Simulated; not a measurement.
```
CELL_PARAMETERS angstrom
5.60826 0.00000 0.00000
0.00000 5.60826 0.00000
0.00000 0.00000 11.09856
ATOMIC_POSITIONS crystal
Ga 0.00000 0.00000 0.50000
Ga 0.50000 0.50000 0.00000
Ga 0.50000 0.00000 0.25000
Ga 0.00000 0.50000 0.75000
Cu 0.00000 0.00000 0.00000
Cu 0.50000 0.50000 0.50000
Cu 0.00000 0.50000 0.25000
Cu 0.50000 0.00000 0.75000
Se 0.24636 0.25000 0.12500
Se 0.74636 0.75000 0.62500
Se 0.75000 0.25364 0.37500
Se 0.25000 0.75364 0.87500
Se 0.25364 0.25000 0.62500
Se 0.75364 0.75000 0.12500
Se 0.25000 0.74636 0.37500
Se 0.75000 0.24636 0.87500
```

Space group I-42d; started from the measured structure prototype, which need not be the ambient phase; computed pressure about 3 GPa in this cell.

Theory: DFT, PBE with spin-orbit coupling, plane waves, PAW.

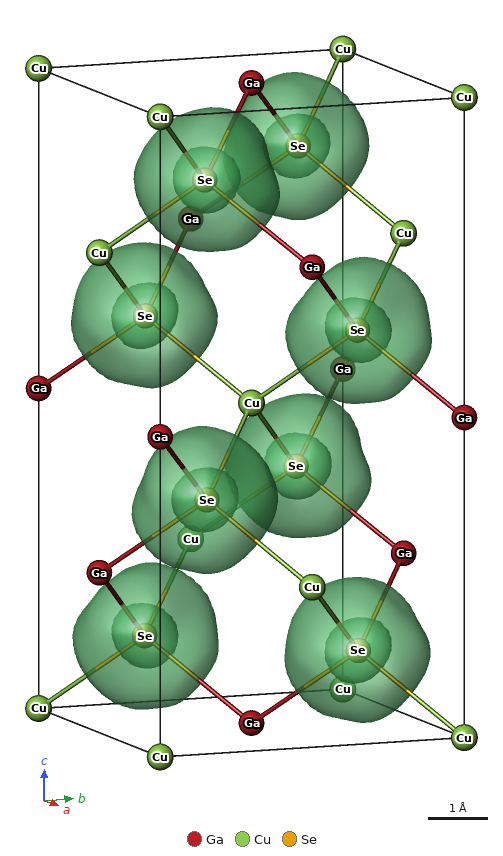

GaCuSe2. Isosurface of the electron localisation function at 0.65 (green), seen slightly off an axis. Core shells and regions of very low density are left out. Sticks mark near contacts.

In a PAW calculation such maps are meaningful between the atoms, not at the nuclei.

### Identify the bonds, lone pairs and shells in this picture.

At this value the surface marks out eight regions on Se in which the atom's valence shell and bonds are merged, counted in one cell of 16 atoms. Regions shared between cells count once.

Values along some short contacts:
Cu–Se (2.41 Å): the ELF is about 0.50 at the midpoint. Ga–Se (2.43 Å): the ELF is about 0.70 at the midpoint.

The run behind this (8 atoms in its input) needed 61 s on 8 threads of Intel Xeon Platinum 8488C (Sapphire Rapids), with a peak memory of 4.3 GiB. Command: `dft run input.yaml --threads 8 --pin off --max-ram 20275MiB --backend cpu --events-out ev --progress --plain --runs-dir out`. The host was shared, and the program was a development build.
